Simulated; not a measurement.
## Single-point calculation of C$_{24}$Cl (part 1 of 3)

- system: C$_{24}$Cl (slab, 25 atoms in the cell)
- method: DFT PBE+D3(BJ), scalar-relativistic, plane waves, PAW, PAW set soft_1, spin-polarised

The structure derives from an entry of the Crystallography Open Database. Figures and captions count atoms from 1; the log counts them from 0 in places.

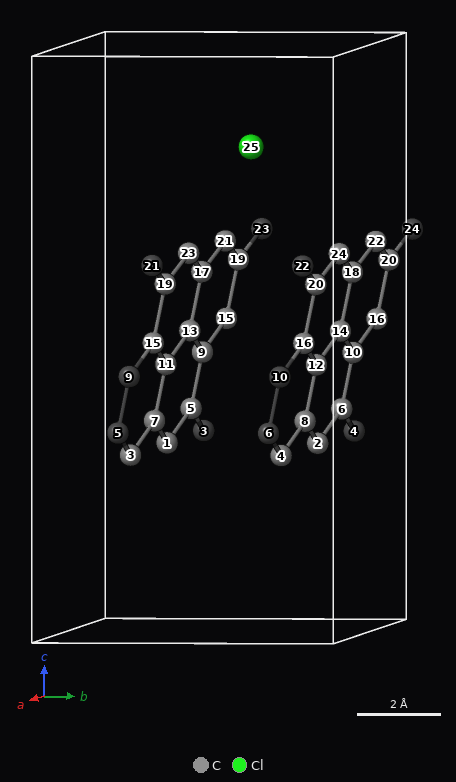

The input geometry (ball-and-stick view of the cell of the calculation, with the vacuum cut short, seen slightly off an axis; neighbours outside the cell are drawn fainter; atoms are numbered from 1 in the order of the input). An atom can appear more than once, as a periodic image.

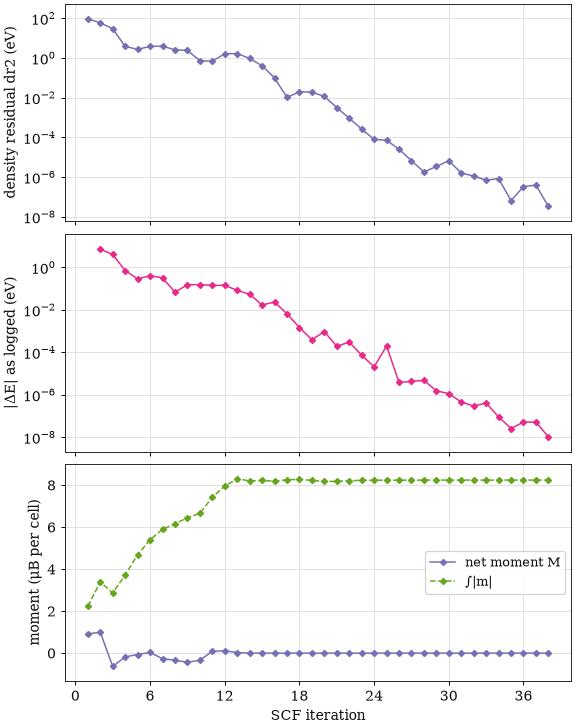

Convergence of the self-consistent field: density residual dr2, size of the energy change and magnetic moment against the SCF iteration. The residual falls unevenly and jumps up by a factor of two or more 2 times on the way down. The net moment goes from 0.9 to 0.0 μB per cell, with excursions between −0.6 and 1.0 on the way.

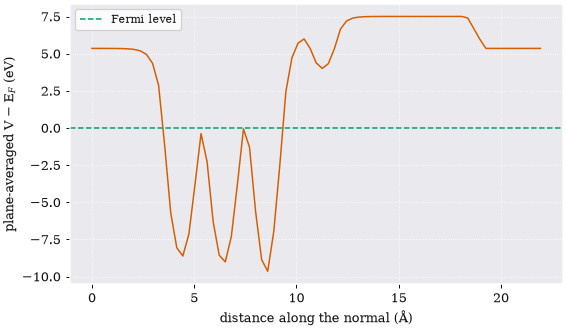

Plane average of the electrostatic potential energy of an electron across the cell, from the Fermi level. The vacuum level lies 7.51 eV above the Fermi level on the upper side and 5.36 eV on the lower.

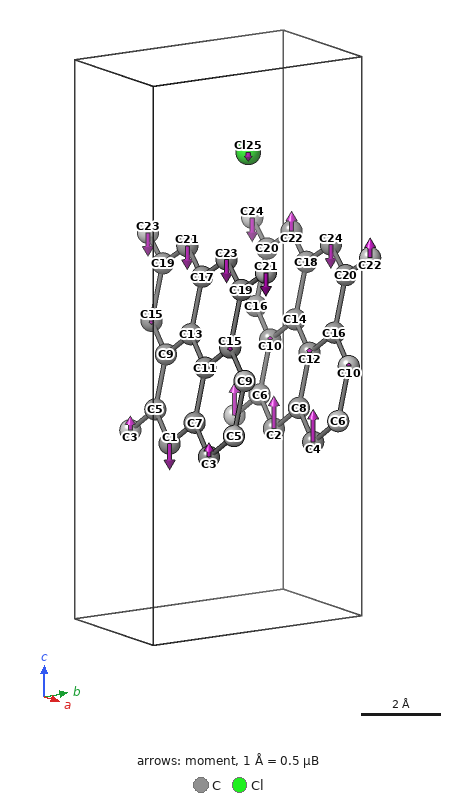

Magnetic moments of the sites as pink arrows (ball-and-stick view of the cell of the calculation, with the vacuum cut short, seen slightly off an axis; neighbours outside the cell are drawn fainter; atoms are numbered from 1 in the order of the input); small moments hardly show. The run is collinear, so the axis drawn is arbitrary. Site moments: C2, C4 (0.43 μB); C1 (−0.35 μB); C21, C23, C24 (−0.31 μB); C22 (0.27 μB); C3 (0.19 μB); Cl25 (−0.12 μB); C12 (0.07 μB), among others. They are counted near the atoms and needn't add up to the moment of the cell.

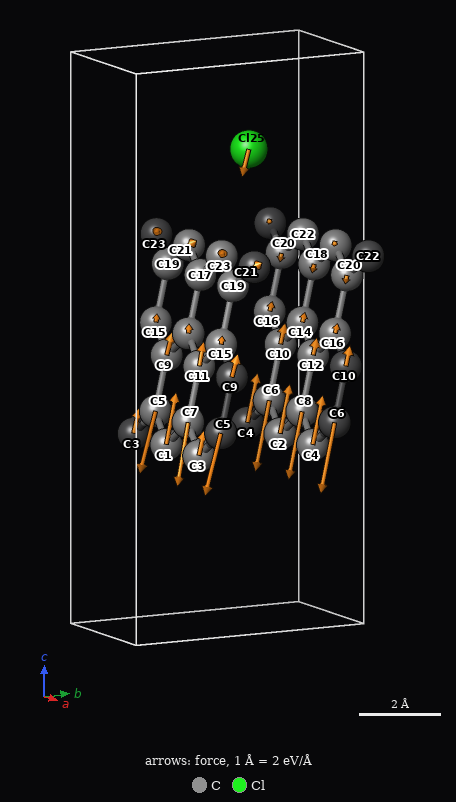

Forces on the atoms as orange arrows (ball-and-stick view of the cell of the calculation, with the vacuum cut short, seen slightly off an axis; neighbours outside the cell are drawn fainter; atoms are numbered from 1 in the order of the input); the smallest are left out. The largest act on C6 (3.66 eV/Å); C8 (3.51 eV/Å); C5, C7 (3.30 eV/Å); C1 (2.69 eV/Å), among others. The geometry is not a stationary point of this energy.

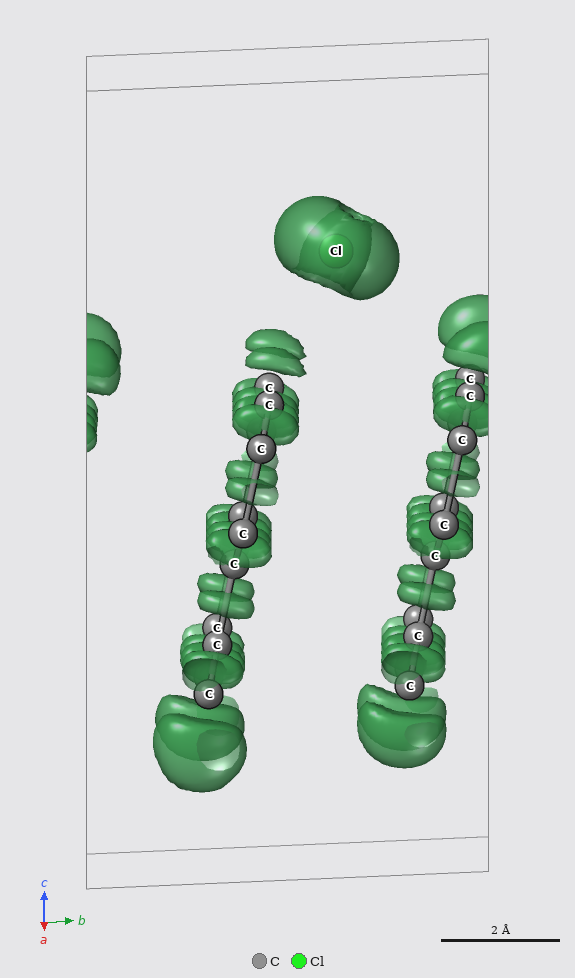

Isosurface of the electron localisation function at 0.85 (green), seen at an oblique angle. Only the valence region is drawn (cores and ρ < 0.01 e/Å³ removed). Sticks mark near contacts. Values along some short contacts: In a PAW calculation such maps are meaningful between the atoms, not at the nuclei.

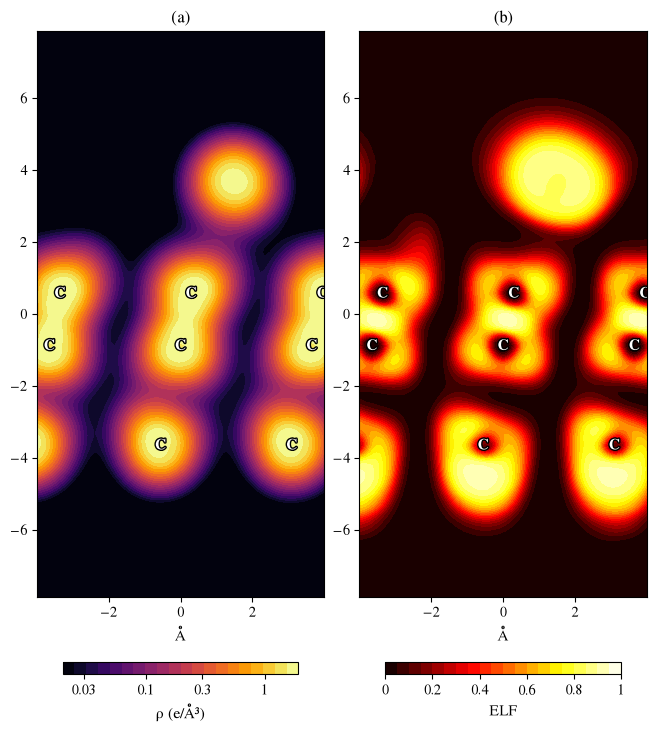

(a) valence electron density; (b) ELF on the (100) plane of the calculation cell, a cut from vacuum to vacuum. Atoms in the plane: C. The density dies away to nearly zero in the vacuum.

The input that produced these results follows, with the program's output.

### The input
```yaml
crystal:
  lattice:
    - [4.9299148964, 0.0, 0.0]
    - [-2.4649574482, 6.8655575602, 0.0]
    - [0.0, 0.0, 22.2276614583]
  atoms:
    - { symbol: C, position: [0.4018120009, 0.3036240018, 0.179955953] }
    - { symbol: C, position: [0.4018120009, 0.8036240018, 0.179955953] }
    - { symbol: C, position: [0.9018120009, 0.3036240018, 0.179955953] }
    - { symbol: C, position: [0.9018120009, 0.8036240018, 0.179955953] }
    - { symbol: C, position: [0.1626401228, 0.3252802456, 0.2112622661] }
    - { symbol: C, position: [0.1626401228, 0.8252802456, 0.2112622661] }
    - { symbol: C, position: [0.6626401228, 0.3252802456, 0.2112622661] }
    - { symbol: C, position: [0.6626401228, 0.8252802456, 0.2112622661] }
    - { symbol: C, position: [0.1840380628, 0.3680761257, 0.2739087028] }
    - { symbol: C, position: [0.1840380628, 0.8680761256, 0.2739087028] }
    - { symbol: C, position: [0.6840380628, 0.3680761257, 0.2739087028] }
    - { symbol: C, position: [0.6840380628, 0.8680761256, 0.2739087028] }
    - { symbol: C, position: [0.444737235, 0.3894666462, 0.304421077] }
    - { symbol: C, position: [0.444737235, 0.8894666462, 0.304421077] }
    - { symbol: C, position: [0.944737235, 0.3894666462, 0.304421077] }
    - { symbol: C, position: [0.944737235, 0.8894666462, 0.304421077] }
    - { symbol: C, position: [0.4674579781, 0.4348943653, 0.3699089481] }
    - { symbol: C, position: [0.4674579781, 0.9348943653, 0.3699089481] }
    - { symbol: C, position: [0.9674579781, 0.4348943653, 0.3699089481] }
    - { symbol: C, position: [0.9674579781, 0.9348943653, 0.3699089481] }
    - { symbol: C, position: [0.2271533363, 0.4542695608, 0.3971475576] }
    - { symbol: C, position: [0.2271533363, 0.9542695608, 0.3971475576] }
    - { symbol: C, position: [0.7271533363, 0.4542695608, 0.3971475576] }
    - { symbol: C, position: [0.7271533363, 0.9542695608, 0.3971475576] }
    - { symbol: Cl, position: [0.5604866696, 0.6209362275, 0.5096200282], spin: 1.0 }
basis:
  ecutwfc: 420
kpoints:
  mp_grid: { grid: [6, 4, 1] }
hamiltonian:
  xc: pbe
  pseudopotentials: { kind: paw, paw: { folder: soft_1 } }
  dispersion: d3bj
scf:
  occupations: { method: gaussian, width: 0.05 }
output:
  forces: true
  eigenvalues: true
  populations: true
  write_density: true
  write_potential: true
  elf: true
  volumetric_format: npy
magnetization:
  spin_polarized: true
efield:
  axis: 3
  dipole_correction: true
  ramp_width: 0.04
```

Launched with:
```bash
dft run input.yaml --threads 4 --pin off --max-ram 12288MiB --backend cpu --events-out ev --progress --plain --runs-dir out
```

### What the program printed
```
Warning: at least one further symmetry operation maps every atom of the structure, as the run holds it, onto an atom to within 2.50e-5 (fractional), and is not used: no operation is sought that the atoms, as the run holds them, miss by more than 2.00e-5, twice crystal.symmetry.tolerance (1.0e-5). The run uses 1 unitary operations. The run imposes no operation that its atoms and lattice do not hold. Figures that only the operations left out would make equal are not made equal, and some can differ by far more than the structure misses those operations by: interpolated phonon frequencies and what the tetrahedron methods give by atom among them (crystal.symmetry.tolerance lists what is known). If the more symmetric structure is meant (of a frozen-density pass: in the run whose state it reads), write the positions to more decimals or symmetrise them. If the atoms are displaced on purpose, the operation is rightly left out
Engine: dft, aarch64-unknown-linux-gnu
Pseudopotentials: kind: paw
Pseudopotential: C, paw, valence charge 4, recommended cutoff 420 eV (normal), [file]
Pseudopotential: Cl, paw, valence charge 7, recommended cutoff 420 eV (normal), [file]
Functional definition: PBE
  parameter kappa = 0.804
  parameter beta = 0.06672455060314922
  exchange = pbe_x(kappa = kappa, mu = beta*pi^2/3)
  correlation = pbe_c(beta = beta)
Crystal: 25 atoms, lattice volume = 752.331 Å³
Basis set: ecut = 420 eV, 14697 PW (Γ), exchange–correlation on 72×100×300 points (8 copies of the dense FFT grid, shifted against one another)
Bands: 77, of which v1, the nominal top of the filled ones, is band 52 counted from 1 (51 counted from 0)
Symmetry: 1 space group operations
k-points: 14 of 24 (time reversal used)
Non-local potential: C, projectors of the file, l = 0: 2, l = 1: 2, l = 2: 1
Non-local potential: Cl, projectors of the file, l = 0: 2, l = 1: 2, l = 2: 1
PAW form: soft (Blöchl's): semilocal exchange-correlation on the pseudo side does not see the compensation charge
PAW one-centre angular grid: C, 110 points (default); XC on 64 Gauss nodes
PAW one-centre angular grid: Cl, 110 points (default); XC on 64 Gauss nodes
Starting moments: Σ|m| = 1 μB on 1 of 25 sites
Initial wavefunctions: pseudopotential atomic-orbital guess
Functional: x = pbe(κ = 0.804, μ = 0.2195149727645171), c = pbe(β = 0.06672455060314922)
```

Cost: a run of the PBE+D3(BJ) single point behind this (25 atoms in its input) took 2.1 min of wall time on 4 threads of Arm Neoverse V2, with a peak memory of 2.1 GiB. The host was shared, and the program was a development build.
